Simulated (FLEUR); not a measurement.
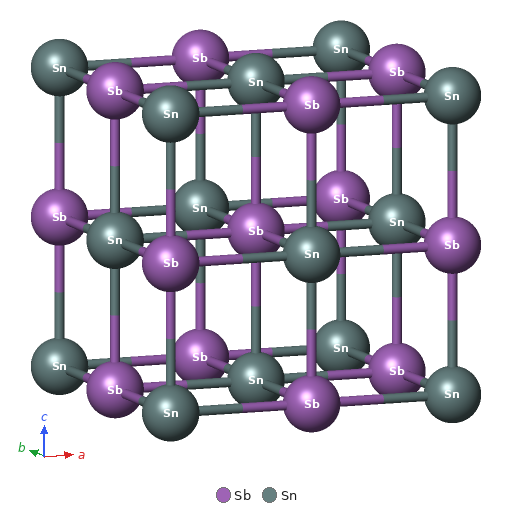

System: SnSb, space group Fm-3m (No. 225). The picture shows the conventional cell.

Structure:
```
CELL_PARAMETERS angstrom
0.00000 3.06500 3.06500
3.06500 0.00000 3.06500
3.06500 3.06500 0.00000
ATOMIC_POSITIONS crystal
Sb 0.50000 0.50000 0.50000
Sn 0.00000 0.00000 0.00000
```

Calculation (FLEUR MaX-R8.1 (later development tree)): all-electron LAPW DFT, no spin polarisation; energies at scaled volumes of the given cell, shape and fractions fixed, counted from the fit's minimum, third-order Birch-Murnaghan fit. Level: PBE.

| setting | value |
| --- | --- |
| k mesh | 8×8×8 |
| occupations | Fermi–Dirac |
| smearing width | 0.05 eV |
| potentials | all electron |
| program settings | basis FLAPW, kmax 3.8 1/bohr |

Predict the energy against volume. The volume takes the values 27.07, 27.64, 28.22, 28.79, 29.37, 29.95, 30.52 Å³/atom.

A third-order Birch–Murnaghan fit gives V0 = 29.65 Å³/atom, B0 = 50.4 GPa and B′ = 4.9. The energy is 42.50 meV/atom at volume 27.07 Å³/atom and 3.80 meV/atom at 30.52 Å³/atom; the lowest computed point is at volume 29.95 Å³/atom (0.39 meV/atom).

```csv
volume (Å³/atom),energy (meV/atom)
27.07,42.50
27.64,24.65
28.22,12.01
28.79,4.17
29.37,0.48
29.95,0.39
30.52,3.80
```

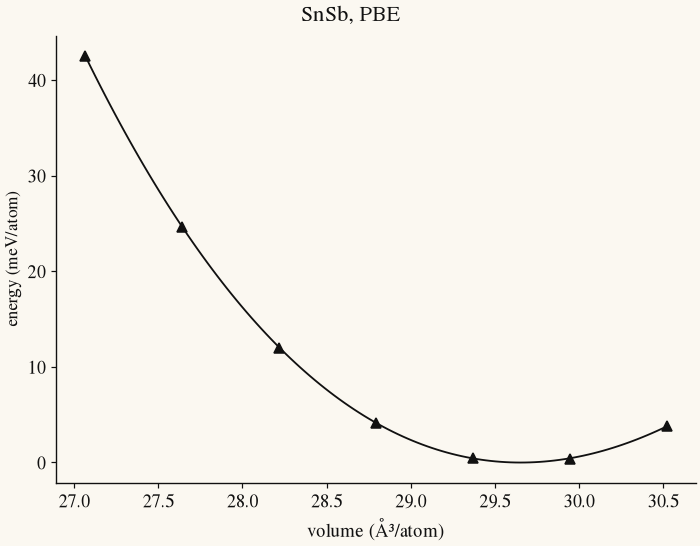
